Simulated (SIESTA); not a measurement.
**SiO₂: 7 runs along one coordinate**

System: SiO₂ (P4₂/mnm, 6 atoms in the cell).
Method: Kohn-Sham DFT of a periodic cell, LDA, PseudoDojo 0.4 standard, converted to PSML, no spin polarisation (SIESTA 5.4.2).

The 7 runs differ only in the geometry, by an even scaling of the cell at fixed fractional positions. The structure derives from a Materials Project entry.

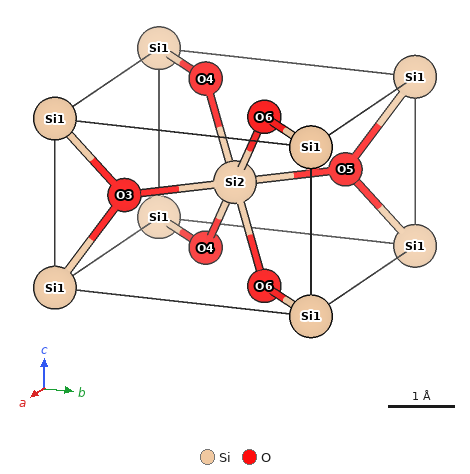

Figure 1. The structure of run 4 (ball-and-stick view of the cell of the calculation, seen slightly off an axis; atoms are numbered from 1 in the order of the input). An atom can appear more than once, as a periodic image.

### Input of run 4
```
SystemName                      SiO2
SystemLabel                     SiO2
NumberOfSpecies                 2
NumberOfAtoms                   6
%block ChemicalSpeciesLabel
  1  14 Si
  2   8 O
%endblock ChemicalSpeciesLabel

LatticeConstant                 1.0 Ang
%block LatticeVectors
     4.2331690000     0.0000000000     0.0000000000
     0.0000000000     4.2331690000     0.0000000000
     0.0000000000     0.0000000000     2.6934950000
%endblock LatticeVectors
AtomicCoordinatesFormat         Fractional
%block AtomicCoordinatesAndAtomicSpecies
     0.0000000000     0.0000000000     0.0000000000  1  Si
     0.5000000000     0.5000000000     0.5000000000  1  Si
     0.8068390000     0.1931610000     0.5000000000  2  O
     0.3068390000     0.3068390000     0.0000000000  2  O
     0.1931610000     0.8068390000     0.5000000000  2  O
     0.6931610000     0.6931610000     0.0000000000  2  O
%endblock AtomicCoordinatesAndAtomicSpecies

%block kgrid.MonkhorstPack
    4   0   0  0.0
    0   4   0  0.0
    0   0   8  0.0
%endblock kgrid.MonkhorstPack
XC.Functional                   LDA
XC.Authors                      PW92
PAO.BasisSize                   DZP
PAO.EnergyShift                 0.003 Ry
Mesh.Cutoff                     800 Ry
OccupationFunction              FD
ElectronicTemperature           0.05 eV
MaxSCFIterations                120
SCF.MustConverge                false
SCF.Mixer.Method                Pulay
SCF.Mixer.Weight                0.25
SCF.Mixer.History               8
SCF.DM.Tolerance                5.0e-05
SCF.H.Tolerance                 1.0e-03 eV
WriteForces                     true
Charge.Mulliken                 end
```

Command:
```bash
siesta SiO2.fdf > SiO2.out 2>&1
```

Run 6 differs from it as follows:
```diff
-     4.2331690000     0.0000000000     0.0000000000
-     0.0000000000     4.2331690000     0.0000000000
-     0.0000000000     0.0000000000     2.6934950000
+     4.2888749803     0.0000000000     0.0000000000
+     0.0000000000     4.2888749803     0.0000000000
+     0.0000000000     0.0000000000     2.7289397884
```

### Results, with one run withheld

| run | volume per atom (Å³) | free energy per atom, from the lowest run given (meV) | pressure (GPa) | gap on the mesh (eV) |
| --- | --- | --- | --- | --- |
| 1 | 7.562 | 3.15 | 6.75 | 6.07 |
| 2 | 7.723 | 0.00 | −0.35 | 5.68 |
| 3 | 7.884 | 3.63 | −6.73 | 5.31 |
| 4 | 8.044 | 13.32 | −12.45 | 4.95 |
| 5 | 8.205 | 28.46 | −17.61 | 4.61 |
| 6 | 8.366 | ? | ? | ? |
| 7 | 8.527 | 72.93 | −26.35 | 3.96 |

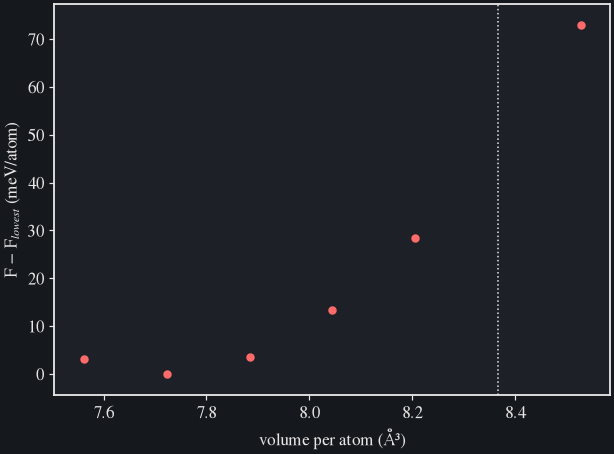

Figure 2. Free energy per atom of the runs given; the dotted line marks run 6.

Fit the runs given and predict run 6.

A cubic polynomial in V^(−2/3) (the Birch–Murnaghan form), fitted to the 6 runs given, misses them by at most 0.01 meV per atom. With x = V^(−2/3) − 0.25041 Å⁻², it reads F = 8.7838 − 3067.4 x + 2.6631e+05 x² + 1.7309e+05 x³ (meV per atom). At run 6 it gives 48.51 meV per atom, and the run itself gives 48.51. The slope of the fit gives a pressure −dF/dV of −22.20 GPa there, and the run prints −22.21 GPa. The fit has its minimum at 7.714 Å³ per atom, where V d²F/dV² gives 326 GPa. Cell shape and fractional positions are held, so this is the stiffness under even scaling; the relaxed bulk modulus wasn't computed. The gap on the mesh goes, without turning, from 6.07 eV in run 1 to 3.96 eV in run 7; run 6 has 4.28 eV. These are gaps of this functional on this mesh, which can miss the band edges; they aren't the measured gap.

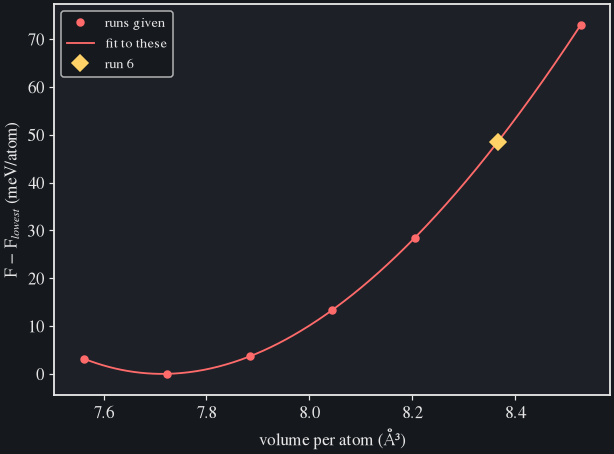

Figure 3. The fit and the withheld run.

### Some lines of the output (run 6)
```
[...]
outcell: Cell volume (Ang**3)        :     50.1973
stepf: Fermi-Dirac step function
siesta: Etot    =     -2030.565281
siesta: FreeEng =     -2030.565281
        iscf     Eharris(eV)        E_KS(eV)     FreeEng(eV)     dDmax    Ef(eV) dHmax(eV)
siesta: E_KS(eV) =            -2035.4533
siesta: E_KS - E_eggbox =     -2035.4533
siesta: Etot    =     -2035.453276
siesta: FreeEng =     -2035.453276
siesta:         Fermi =      -6.419791
siesta: Cell volume =         50.197343 Ang**3
    Orbital volume contribution        =           3.387702 eV
```

Notes: Points of doubt noted for this run: mulliken charges mean little with such far-reaching orbitals. With a small basis of atomic orbitals these values can differ much from converged plane-wave results.

Run times: 7 timed runs behind this (LDA single point; inputs of 6 atoms) took 4.5 to 5.7 min of wall time each (median 5 min), on one thread of Intel Xeon at 2.5 GHz (Skylake/Cascade Lake). The hosts were shared, so the times are rough.
